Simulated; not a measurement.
**Li$_{3}$Sb: densities and their changes**

Space group Fm-3m.

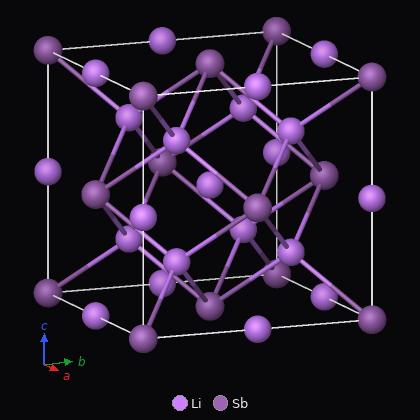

The conventional cell.

Input file:

```
crystal:
  lattice:
    - [0.0, 3.2865, 3.2865]
    - [3.2865, 0.0, 3.2865]
    - [3.2865, 3.2865, 0.0]
  atoms:
    - { symbol: Li, position: [0.25, 0.25, 0.25] }
    - { symbol: Li, position: [0.75, 0.75, 0.75] }
    - { symbol: Li, position: [0.5, 0.5, 0.5] }
    - { symbol: Sb, position: [0.0, 0.0, 0.0] }
basis:
  ecutwfc: 420
  fft_grid_basis: typed
kpoints:
  mp_grid: { grid: [10, 10, 10] }
hamiltonian:
  xc: pbe
  pseudopotentials: { kind: paw }
scf:
  occupations: { method: gaussian, width: 0.05 }
output:
  forces: true
  stress: true
  eigenvalues: true
  bader: true
  write_density: true
  volumetric_format: npy
  elf: true
```

Run with:

```sh
dft run input.yaml --threads 1 --pin off --max-ram 2560MiB --backend cpu --events-out ev --progress --plain --runs-dir out
```

The picture shows the conventional cell (a = 6.57 Å, b = 6.57 Å, c = 6.57 Å, α = 90.00°, β = 90.00°, γ = 90.00°).

Level of theory: DFT PBE, scalar-relativistic, plane waves, PAW.

Core electrons are frozen (PAW), so the maps are meaningful between the atoms, not at the nuclei.

### 1. Bonding charge

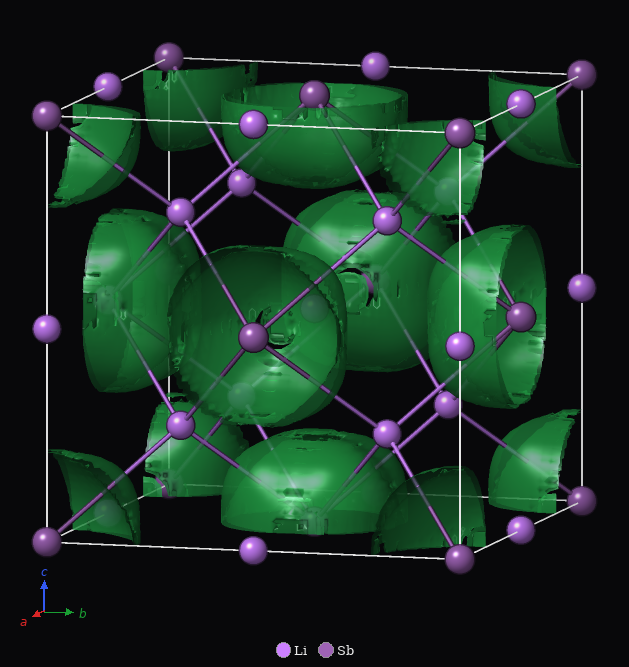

Deformation density (self-consistent density less superposed neutral spherical atoms): green surfaces at +0.02, none at −0.02 e/Å³, in the conventional cell seen slightly off an axis (the regions close to the nuclei are left out). Cores are masked to 0.8 Å (Li) and 0.9 Å (Sb).

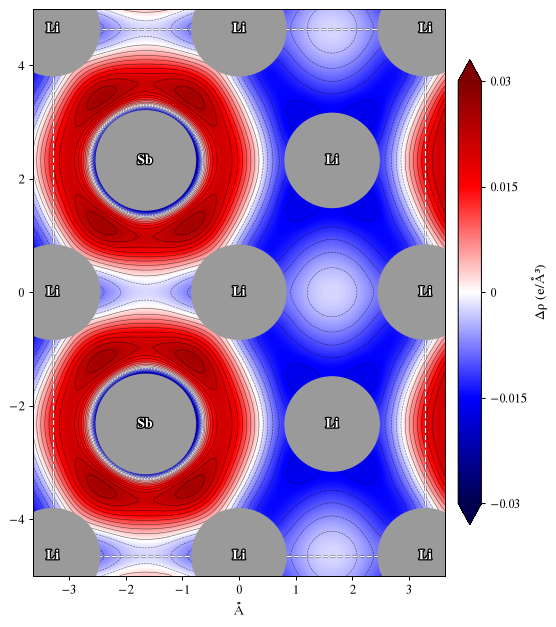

Second picture: a map on the (011) plane of the conventional cell, with grey discs over the atomic cores.

**Read the map: where is density gained and where lost?**

Li–Li (2.85 Å): Δρ is −0.015 e/Å³ at the midpoint. Li–Sb (2.85 Å): Δρ is +0.03 e/Å³ at the midpoint. Over the whole cell, outside the masked cores, the largest gain, 0.03 e/Å³, lies 1.3 Å from an antimony nucleus and 1.5 Å from a lithium one, and the largest loss lies at the edge of the masked cores of Li and Sb. In all about 0.10 e an atom is rearranged against the free atoms. Bader charges: Li +0.84 and Sb −2.52 e.

### 2. One group of states

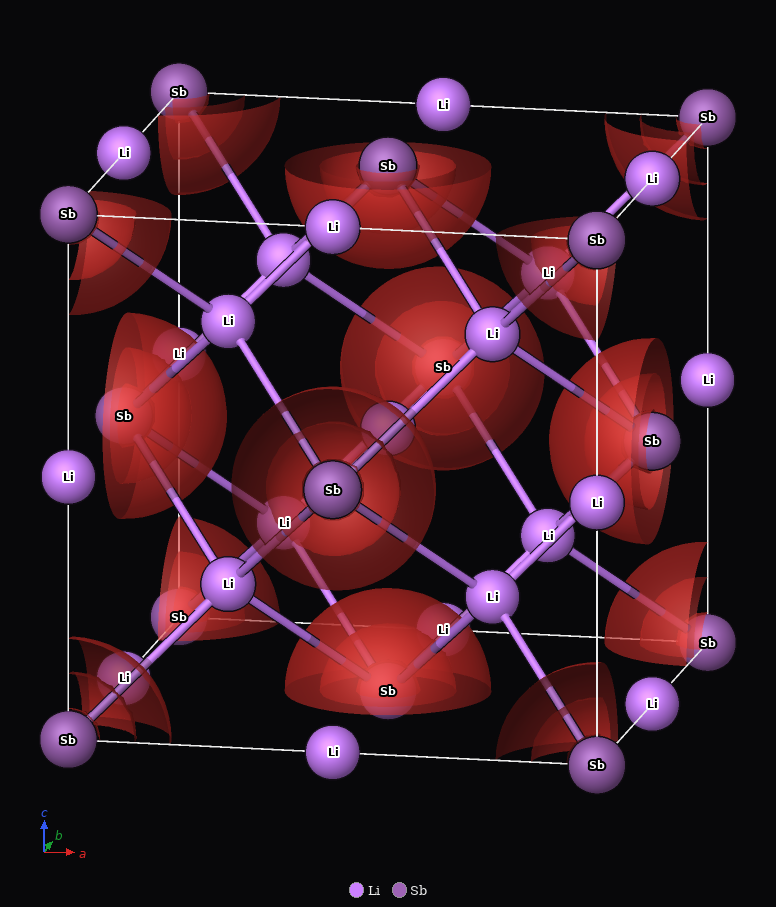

Density of the Kohn–Sham states from −0.6 to 0.0 eV about the valence-band maximum (the top of the valence band), scaled to one electron a cell: red surface at 0.04 1/Å³, in the conventional cell seen slightly off an axis.

**What is the character of these states?**

Projected on a minimal set of atomic orbitals (Löwdin), they are Sb 5p (over 95 %).
- In space (atomic cells sized by Bader volumes) the density divides as Sb about 95 % and Li little.
- It nearly vanishes midway along the shortest Li–Li contact.

### 3. Change of volume

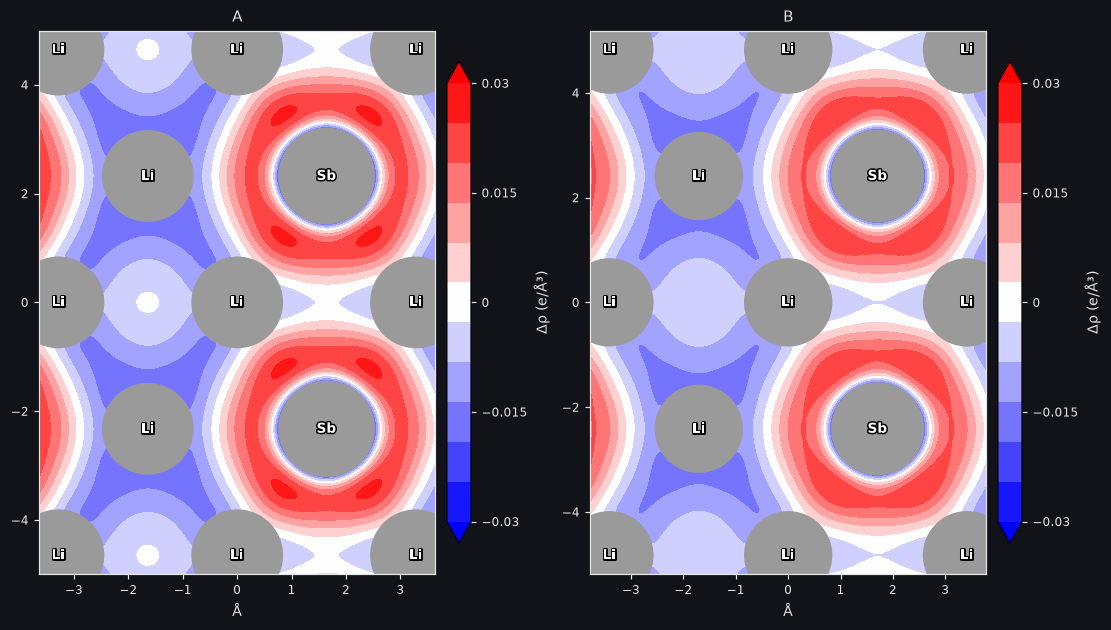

Li$_{3}$Sb: deformation density on the (101) plane of the conventional cell at two volumes, with the same fractional coordinates and one colour scale. Grey discs cover the cores.

**Which panel is the larger cell, by how much, and what changes?**

B is the larger cell: B has 112 % of the volume of A. From A to B, Li–Sb goes from 2.85 to 2.96 Å, and Δρ at its midpoint from +0.03 to +0.02 e/Å³. The pressure is −0.3 GPa in A and −3.2 GPa in B. Bader charges in A: Li +0.84 and Sb −2.52 e; in B: Li +0.85 and Sb −2.54 e. The rearranged charge is 0.10 e an atom in A and 0.10 e in B.

### 4. Another level of theory

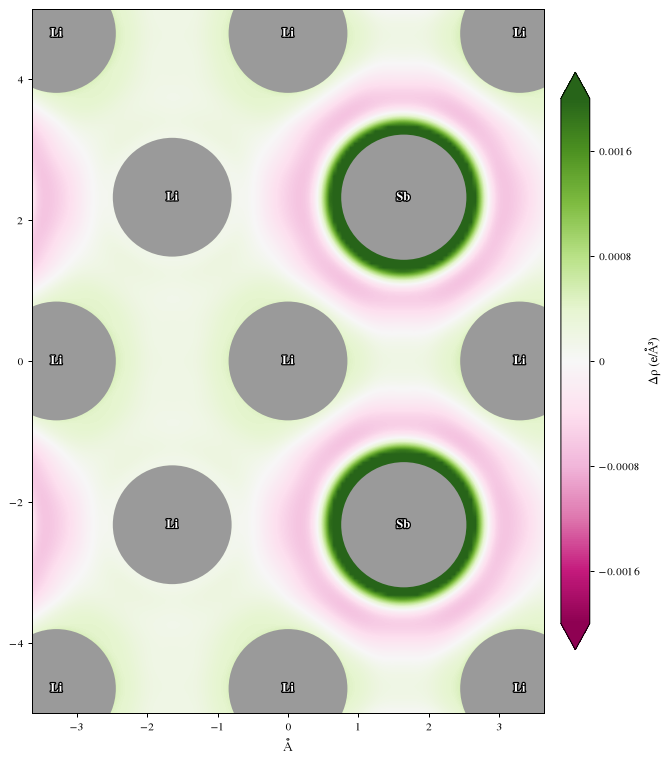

Li$_{3}$Sb: difference of two self-consistent densities at the same geometry, ρ(PBEsol) − ρ(PBE), on the (011) plane of the conventional cell. Grey discs cover the cores, where the PAW densities can't be compared. Cores are masked to 0.8 Å (Li) and 0.9 Å (Sb).

Both runs: unnamed code, scalar-relativistic, plane waves and PAW, same cutoff, k-points and PAW files (made with PBE).

**What differs between the two levels of theory?**

Against PBE, and outside the masked cores, the largest gain lies at the edge of the masked core of Sb, and the largest loss, 0.0007 e/Å³, lies 1.4 Å from a lithium nucleus and 1.5 Å from an antimony one.
Bader charges are Li +0.84 and Sb −2.52 e with PBE and Li +0.84 and Sb −2.52 e with PBEsol.
At this volume the pressure is 0 GPa with PBE and −1 GPa with PBEsol.
The gap on the mesh is 0.71 eV with PBE and 0.71 eV with PBEsol.

### 5. Putting it together

Charge passes from Li (Pauling electronegativity 0.98) to Sb (2.05), the direction that the scale predicts. The two pressures give a mean stiffness −ΔP/Δln V of about 25 GPa over this range, with the atoms held at their fractional positions.

Time and hardware: 4 timed runs behind this (inputs of 4 atoms) needed 7.1 to 40 s of wall time each, on one thread of Arm Neoverse N1. The hosts were shared, so the times are rough. The program was a development build.
